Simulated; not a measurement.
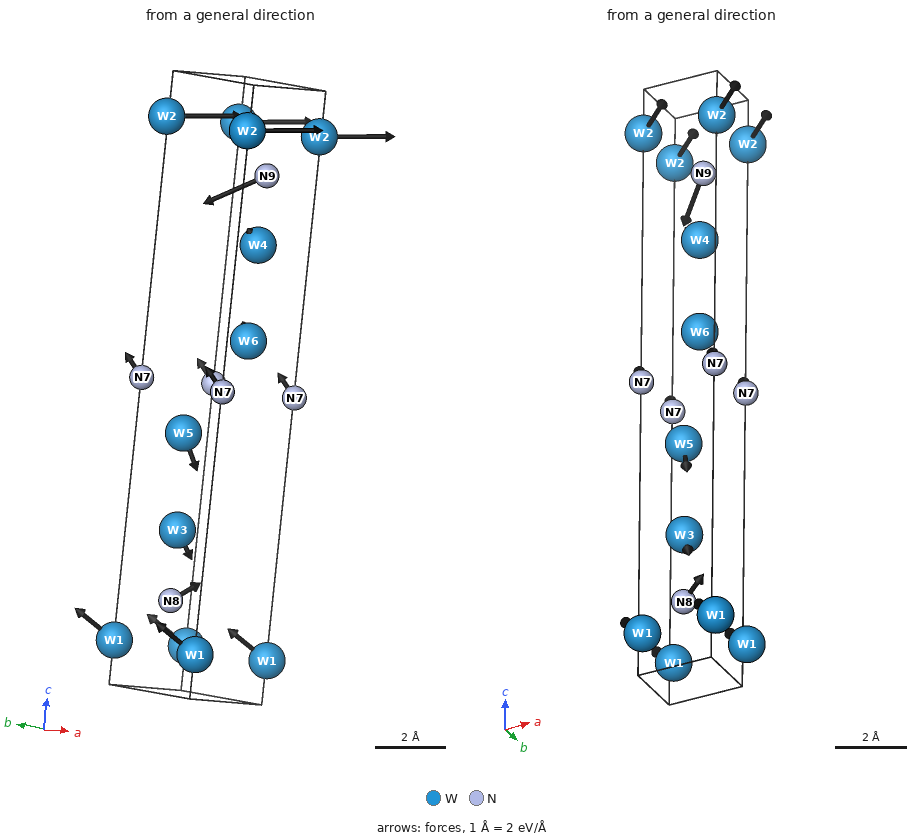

We look at a spheres-only model of the crystal from two general directions. Thin lines show the simulation cell, with boundary atoms drawn in all their periodic places. The arrows are the computed forces on the atoms.

System: W2N. Level of theory and settings: DFT PBEsol, scalar-relativistic, plane waves, PAW, plane waves up to 420 eV, k-grid 18×18×4, Gaussian smearing of 0.15 eV, no spin polarisation.

Question: Judging by the arrows, is the geometry relaxed?

Answer: No. The atoms still feel forces of up to about 3.4 eV/Å, far above a usual threshold of 0.01 to 0.03 eV/Å.

Question: Which atom has the biggest force on it?

Answer: W2 and N9, about 3.4 eV/Å.

The initial geometry was a structure listed in the Materials Project. The cell was then strained or its atoms displaced on purpose. It was run through an electronic-structure code as a DFT input.

The PBEsol single point behind this (9 atoms in its input) took 2.2 min of wall time on 2 threads of Intel Xeon 6975P-C (Granite Rapids), with a peak memory of 2.8 GiB. The host was shared with other jobs. The program was a development build.
